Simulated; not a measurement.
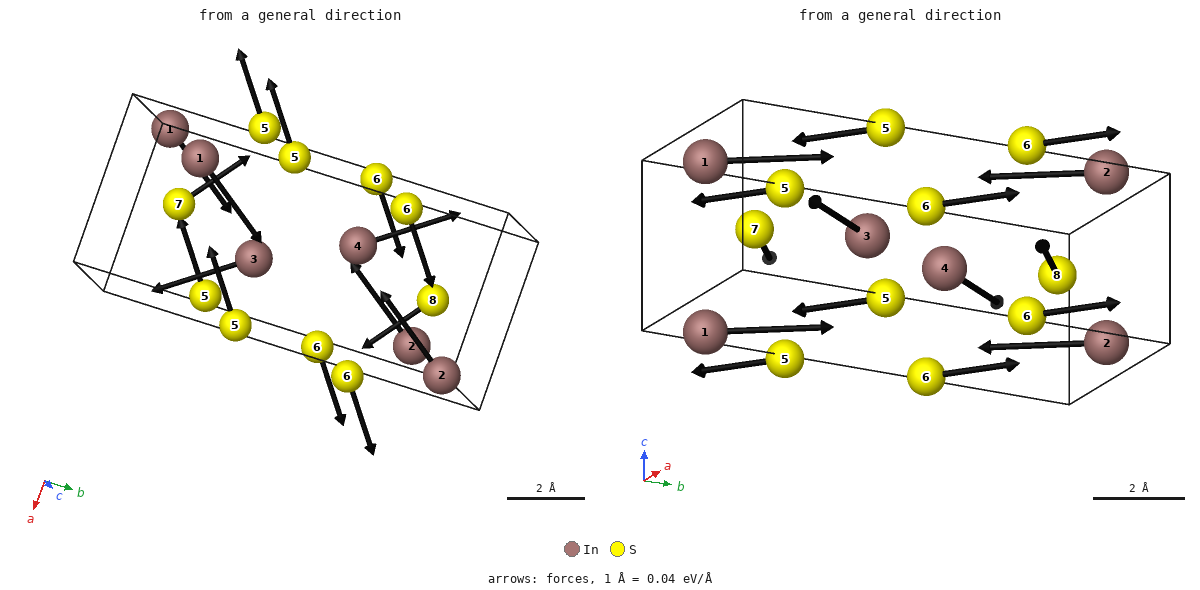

Crystal structure, spheres-only style, seen from two general directions. The wireframe shows the simulation cell. The arrows are the computed forces on the atoms.

System: InS. Calculation details: unnamed code, DFT, HSE06, plane waves, PAW; plane-wave cutoff 420 eV, k-grid 4×2×4, no spin polarisation.

Question: Are the forces small enough to call this converged?

Answer: No. The atoms still feel forces of up to about 0.096 eV/Å, above a usual threshold of 0.01 to 0.03 eV/Å.

Question: On which atom is the force largest?

Answer: All In atoms, about 0.096 eV/Å.

Question: On average, how strongly is each element pushed?

Answer: Mean magnitudes: about In 0.096 eV/Å, S 0.075 eV/Å.

It derives from a structure as deposited in the Crystallography Open Database. Earlier steps of the study may have refined or changed the cell and positions. It was run through an electronic-structure code as a DFT input.

Run time: the HSE06 single point behind this (8 atoms in its input) needed 67 s (wall time) on one NVIDIA H100 GPU, with 2 threads of AMD EPYC 7R13 (Zen 3). The host was shared with other jobs. The program was a development build.
